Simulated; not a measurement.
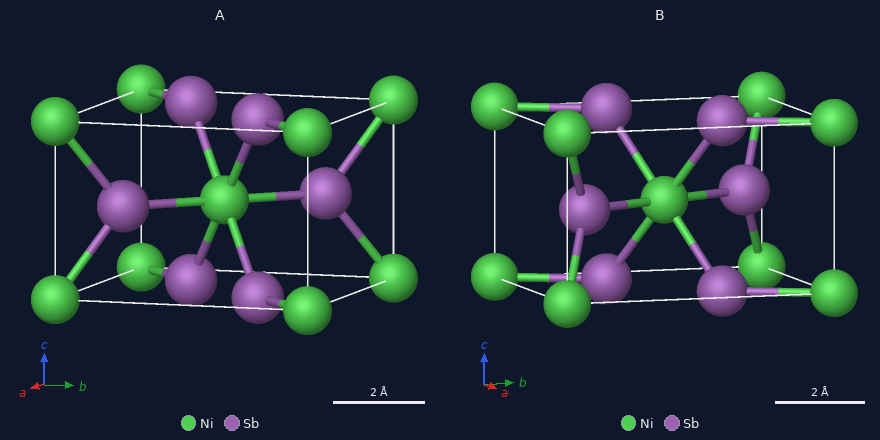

Two structures of NiSb₂, each relaxed to rest (conventional cells in solid outline, small ones repeated, not to one scale). Method: DFT PBE, scalar-relativistic, plane waves, PAW, without spin polarisation (spin-restricted runs, not always the ground states).

> Identify the two structures.

A: 6 atoms a cell on a primitive tetragonal lattice, P4_2/mnm. B: 6 atoms a cell on a primitive orthorhombic lattice, Pnnm.

> What is the energy order of the two?

B is lower, by 192 meV/atom at this level of theory (energies at zero smearing). Volumes: A 23.0, B 21.6 Å³/atom.

One or both may be structure types tried for this composition rather than known phases.

Run times: of two timed runs behind this (PBE cell relaxation), the shorter needed 70 s of wall time and the longer 4.1 min, on one thread of Arm Neoverse V2 or Intel Xeon Platinum 8581C (Emerald Rapids). Shared hosts; development build.
